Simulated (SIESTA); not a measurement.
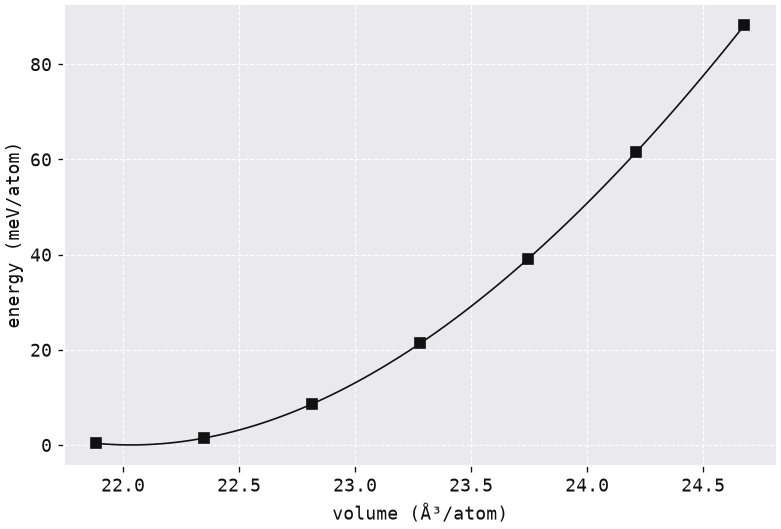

The figure shows the energy against volume.

Method: DFT in numerical atomic orbitals with pseudopotentials, no spin polarisation; energies at scaled volumes of the given cell, shape and fractions fixed, counted from the fit's minimum, third-order Birch-Murnaghan fit (SIESTA 5.4.2). Level: LDA.

Q: For which of these solids was it computed?
A. Zr, P6_3/mmc (No. 194)
B. ZnAu, Pm-3m (No. 221)
C. Ir, P6_3/mmc (No. 194)

A: A, Zr: energy from 0.34 meV/atom to 88.22 meV/atom, V0 22.03 Å³/atom, B0 105 GPa. The others give: Ir, energy from 0 meV/atom to 150 meV/atom, V0 14.06 Å³/atom, B0 393 GPa; ZnAu, energy from 0.61 meV/atom to 87.74 meV/atom, V0 14.78 Å³/atom, B0 170 GPa.

For Ir, limits of the calculation: mulliken charges mean little with such far-reaching orbitals; short basis over semicore shells; valence orbitals made in semicore potential; the atomic fractions, and in a volume scan the shape, are frozen while scaling, which makes layered, chain and framework solids too stiff.

For ZnAu, limits of the calculation: mulliken charges mean little with such far-reaching orbitals; short basis over semicore shells; spin-orbit coupling left out, heavy elements; valence orbitals made in semicore potential.

For Zr, limits of the calculation: mulliken charges mean little with such far-reaching orbitals; the atomic fractions, and in a volume scan the shape, are frozen while scaling, which makes layered, chain and framework solids too stiff.

Run times: 3 timed runs behind this (LDA equation of state; inputs of 2 atoms) took 3.8 to 20 min of wall time each, on one thread of Arm Neoverse V1 or Intel Xeon at 2.5 GHz (Skylake/Cascade Lake). The hosts were shared, so the times are rough.
